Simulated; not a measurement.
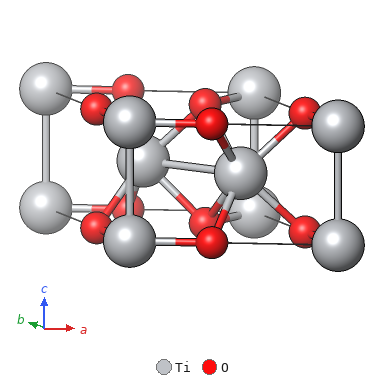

System: TiO, space group P-62m (No. 189). The picture shows the conventional cell.

The given structure:
```
CELL_PARAMETERS angstrom
4.98012 0.00000 0.00000
-2.49006 4.31291 0.00000
0.00000 0.00000 2.86542
ATOMIC_POSITIONS crystal
Ti 0.66667 0.33333 0.50000
Ti 0.33333 0.66667 0.50000
Ti 0.00000 0.00000 0.00000
O 0.60577 0.60577 0.00000
O 0.39423 0.00000 0.00000
O 0.00000 0.39423 0.00000
```

Calculation: third-order Birch-Murnaghan fit to density functional energies at scaled volumes of the given relaxed cell, shape and atoms relaxed at each volume (as far as symmetry leaves them free); energies count from the fitted minimum; plane waves with PAW datasets, Γ-centred k mesh. Level: r2SCAN, no spin polarisation.

wave cutoff 500 eV; k mesh 12×12×12; occupations Gaussian; smearing width 0.1 eV.

Predict the energy above the minimum and pressure against volume. The volume takes the values 9.642, 9.950, 10.258, 10.565, 10.873 Å³/atom.

A third-order Birch–Murnaghan fit gives V0 = 10.26 Å³/atom, B0 = 233 GPa and B′ = 4.4. The energy above the minimum is 30.0 meV/atom at volume 9.642 Å³/atom and 24.2 meV/atom at 10.873 Å³/atom; the lowest computed point is at volume 10.258 Å³/atom (0.0 meV/atom), and no other minimum shows among the points. The pressure falls from 16.52 GPa at volume 9.642 Å³/atom to −11.95 GPa at 10.873 Å³/atom, and changes sign near 10.26 Å³/atom. The solid is metallic at every point.

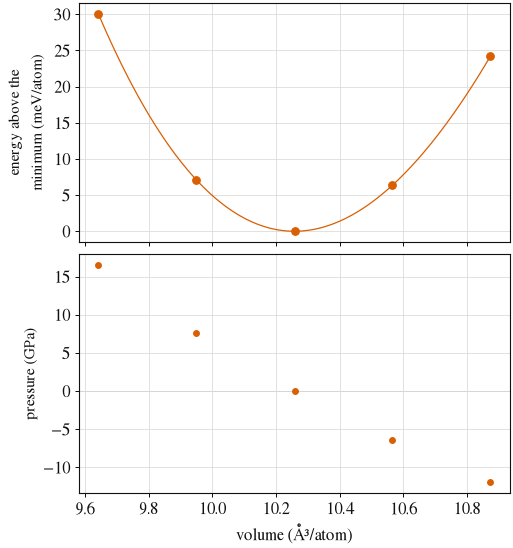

Keep in mind: no spin polarisation, a magnetic state may lie lower.

Wall-clock times with 6 atoms in the input, where recorded: r2SCAN fixed-volume relaxation (4 runs), 2.1 to 2.5 min each; r2SCAN cell relaxation, 2.7 min. They ran on one thread of Intel Xeon Platinum 8259CL (Skylake/Cascade Lake). Launch command: `dft run input.yaml --threads 1 --pin off --max-ram 2560MiB --backend cpu --events-out ev --progress --plain --runs-dir out`. The times give a sense of scale, and aren't a controlled comparison. The hosts were shared with other jobs. The program was a development build.
